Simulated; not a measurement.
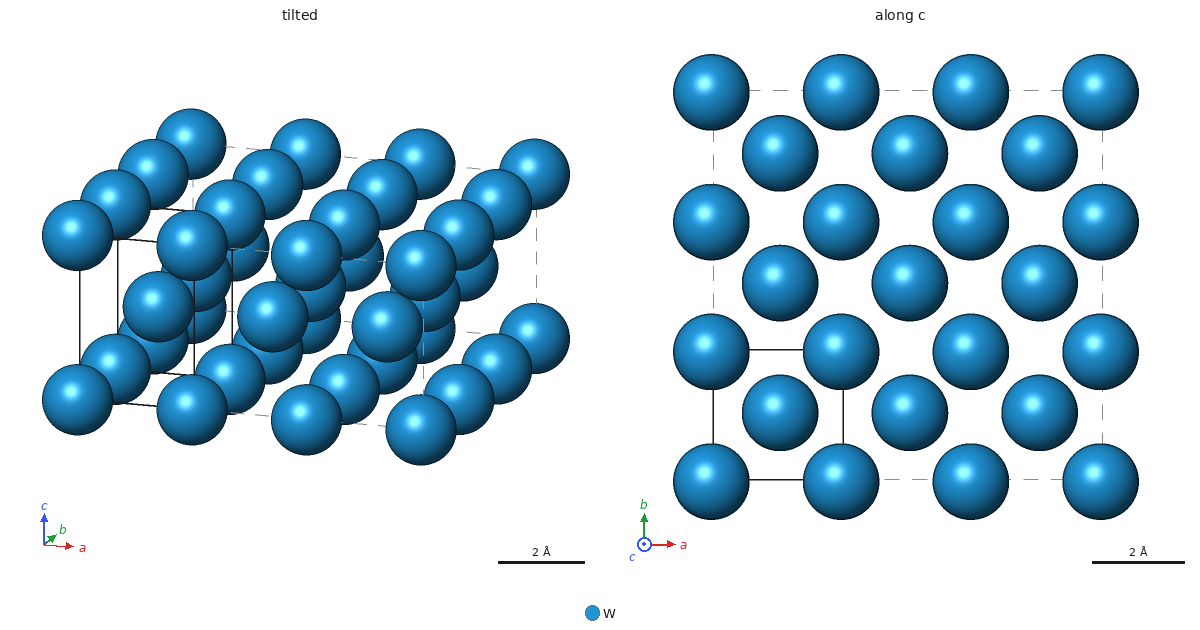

Spheres-only model, viewed slightly off an axis and along the c axis. Solid lines give the simulation cell, repeated here 3×3×1 times.

Input
```yaml
crystal:
  lattice:
    - [0.0, -1.9989957669, -1.9989957669]
    - [0.0, 1.9989957669, -1.9989957669]
    - [3.9979915338, 0.0, 0.0]
  atoms:
    - { symbol: W, position: [0.5150075355, 0.5150075355, 0.5] }
    - { symbol: W, position: [-0.0150075355, -0.0150075355, 0.0] }
basis:
  ecutwfc: 420
kpoints:
  mp_grid: { grid: [22, 22, 16] }
hamiltonian:
  xc: pbesol
scf:
  occupations: { method: gaussian, width: 0.15 }
output:
  forces: true
  stress: true
  eigenvalues: true
```
Run as:
```sh
dft run input.yaml --threads 2 --pin off --max-ram 5120MiB --backend cpu --events-out ev --progress --plain --runs-dir out
```

The calculation used DFT PBEsol, scalar-relativistic, plane waves, PAW, with plane waves up to 420 eV, k-point mesh 22×22×16, Gaussian smearing of 0.15 eV, no spin polarisation.

Is it conducting or gapped at this level?

No gap: in this calculation bands cross the Fermi level.

Would the cell expand or shrink if it could?

The computed pressure is 0.8 GPa (compressed: it would expand). The stress isn't hydrostatic: its largest component is 1.6 GPa in size.

Starting structure: a structure as deposited in the Crystallography Open Database. The cell was then strained or its atoms displaced on purpose. The program was used for an electronic-structure calculation on it.

The PBEsol single point behind this (2 atoms in its input) took 12 s on 2 threads of Arm Neoverse V2, with a peak memory of 0.77 GiB. The host was shared, so the time is rough. The program was a development build.
